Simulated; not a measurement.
System: BeCo, space group Pm-3m (No. 221).

The given structure:
```xyz
2
Lattice="2.6060 0.0000 0.0000 0.0000 2.6060 0.0000 0.0000 0.0000 2.6060" Properties=species:S:1:pos:R:3 pbc="T T T"
Be    0.0000    0.0000    0.0000
Co    1.3030    1.3030    1.3030
```

One of the inputs:
```
crystal:
  lattice:
    - [2.606, 0.0, 0.0]
    - [0.0, 2.606, 0.0]
    - [0.0, 0.0, 2.606]
  atoms:
    - { symbol: Be, position: [0.0, 0.0, 0.0] }
    - { symbol: Co, position: [0.5, 0.5, 0.5], spin: 2.0 }
magnetization:
  spin_polarized: true
kpoints:
  mp_grid: { grid: [16, 16, 16] }
  band_path:
    path:
      - [0.0, 0.0, 0.0]
      - [0.0, 0.5, 0.0]
      - [0.5, 0.5, 0.0]
      - [0.0, 0.0, 0.0]
      - [0.5, 0.5, 0.5]
      - [0.0, 0.5, 0.0]
      - [0.5, 0.5, 0.5]
      - [0.5, 0.5, 0.0]
    npoints: 8
scf:
  occupations: { method: fermi_dirac, width: 0.05 }
hamiltonian:
  xc: pbe
  pseudopotentials: { kind: all_electron, lapw: { basis_error: 0.001 } }
output:
  forces: true
  stress: true
  eigenvalues: true
  populations: true
  dos: { projected: true, de: 0.2, e_range: [-14, 8] }
```

Computed with an electronic-structure code: periodic Kohn-Sham DFT of a crystal at fixed atoms, scaled to the stated factor times the given cell; pressure positive in compression, energy less spherical unpolarised free atoms. Level: PBE, collinear spin. The state reached is ferromagnetic.

```
           setting              value
            method  all-electron LAPW
        relativity             scalar
            k mesh           16×16×16
       occupations        Fermi–Dirac
    smearing width            0.05 eV
basis error target       1 (meV/atom)
           nucleus           Gaussian
```

V(given) is 8.85 Å³/atom.

What does the calculation give for the energy less free atoms, pressure and cell moment against V/V(given)? The V/V(given) takes the values 0.941, 0.970, 1.000, 1.030, 1.060.

A third-order Birch–Murnaghan fit gives V0 = 8.71 Å³/atom, B0 = 199 GPa and B′ = 4.3. The energy less free atoms is −6.3018 eV/atom at V/V(given) 0.941 and −6.2859 eV/atom at 1.060; the lowest computed point is at V/V(given) 0.970 (−6.3124 eV/atom). The pressure falls from 10.0 GPa at V/V(given) 0.941 to −12.5 GPa at 1.060, and changes sign near 0.985. The cell moment rises from 0.363 μB at V/V(given) 0.941 to 0.435 μB at 1.060.

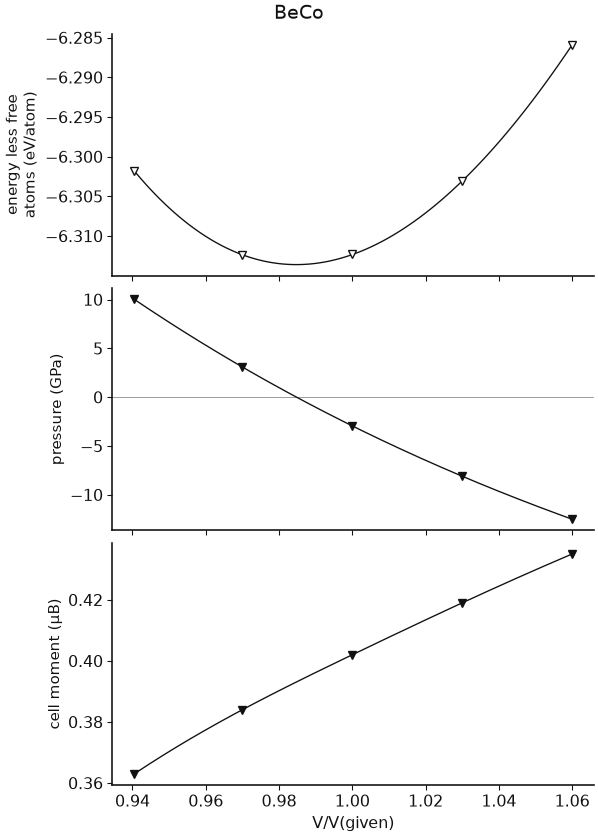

Limits of the calculation: the moment on Co can depend on the start.

Run times: 5 timed runs behind this (inputs of 2 atoms) took 35 to 43 s of wall time each (median 39 s), on one thread (processor not recorded). The program was a development build.
